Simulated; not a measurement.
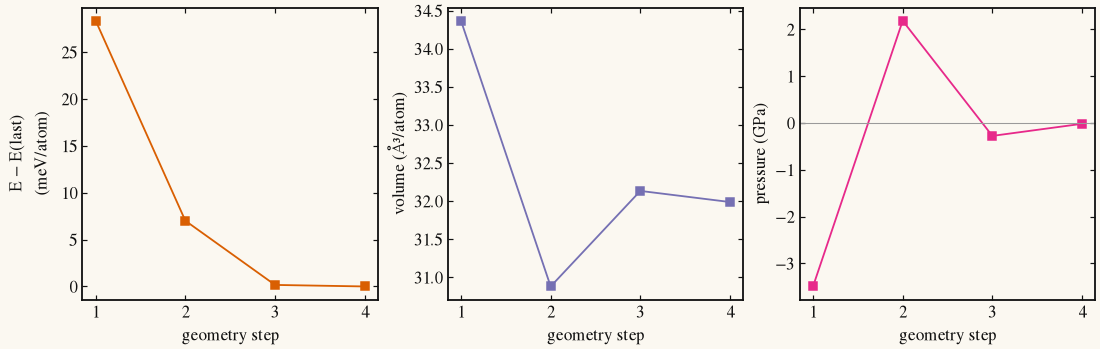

History of a geometry optimisation. BiTe (Fm-3m, 2 atoms in the cell); DFT LDA, scalar-relativistic, plane waves, PAW; cutoff 420 eV, 12×12×12 k-mesh, Gaussian smearing of 0.1 eV. Atoms and cell relax. A closing SCF on a freshly chosen basis isn't drawn.

The optimisation met its thresholds at geometry 4, counting the start as the first. The energy fell by about 28 meV/atom from the first step to the last. All forces vanish by symmetry, so only the cell moves. The volume shrinks from 34.4 to 32.0 Å³ per atom (−7 %), overshooting to 30.9 at step 2, as the pressure goes from −3.5 GPa to about 0 GPa.

Timing: the LDA cell relaxation behind this (2 atoms in its input) took 11 s on one thread (processor not recorded). The program was a development build.
